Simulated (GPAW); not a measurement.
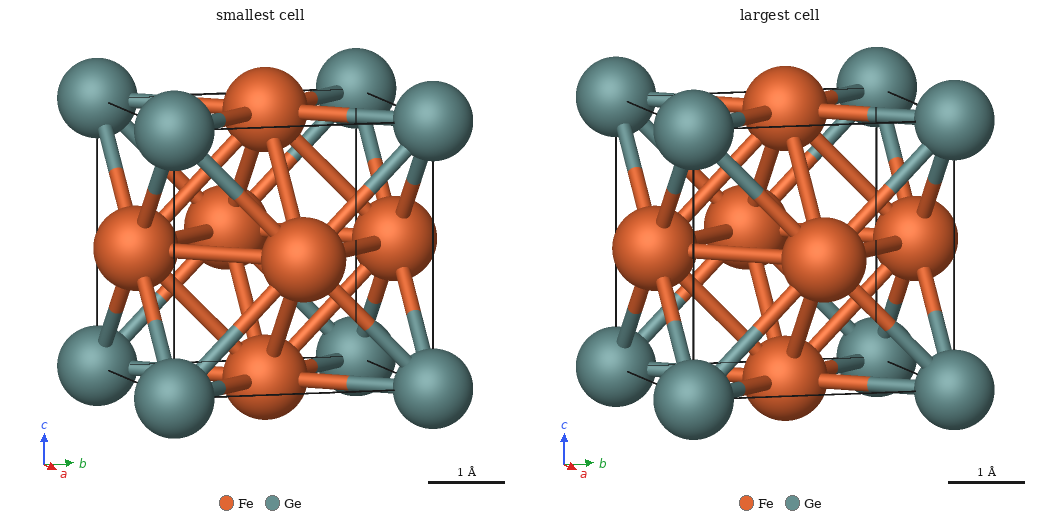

Fe3Ge, Cu₃Au (L1₂) type, space group Pm-3m (No. 221), relaxed (cell and atoms, zero pressure) with five choices of dispersion term on top of PBEsol; the smallest and the largest of the relaxed conventional cells are drawn to one scale (sticks follow a distance rule). The start was a structure listed in the Materials Project. It needn't be the stable form of this composition.

Alike in all runs: GPAW 26.7.0; functional PBEsol; potentials PAW data sets generated in the run's folder for this functional; cutoff 600 eV; k mesh 7 × 7 × 7 on the run's cell of 4 atoms; occupations fermi-dirac, width 0.05 eV; collinear spin, ferromagnetic start; no spin-orbit coupling. All runs are metallic.

```tsv
level	volume (Å³/atom)	a (Å)	moment (μB/atom)
D3(BJ)	11.35	3.567	1.54
none	11.63	3.596	1.56
D4	11.47	3.580	1.55
D3	11.35	3.567	1.54
D3(BJ)-ATM	?	?	?
```

> What does D3(BJ)-ATM give?

Volume 11.41 Å³/atom; a 3.573 Å; moment 1.55 μB/atom. That is between D3 and D4 in volume.

> Order the levels by the relaxed volume, smallest first.

D3(BJ) and D3 (11.35 Å³/atom), D3(BJ)-ATM (11.41 Å³/atom), D4 (11.47 Å³/atom), none (11.63 Å³/atom). Rows within a few tenths of a per cent can't be told apart.

Caveat: each step starts from the last one's moments, so a moment once lost doesn't come back; the grids may change between steps; pairwise dispersion terms can overbind metals strongly.

Timing: 5 timed runs behind this (inputs of 4 atoms) took 2 to 3.8 min of wall time each (median 3 min), on one thread of AMD EPYC 7R43 (Zen 3). Among them: PBEsol cell relaxation, 2 min; PBEsol+D3 cell relaxation, 2.3 min; PBEsol+D4 cell relaxation, 3 min; PBEsol+D3(BJ) cell relaxation, 3.2 min. Each time covers all that its run computed. The hosts were shared, so the times are rough.
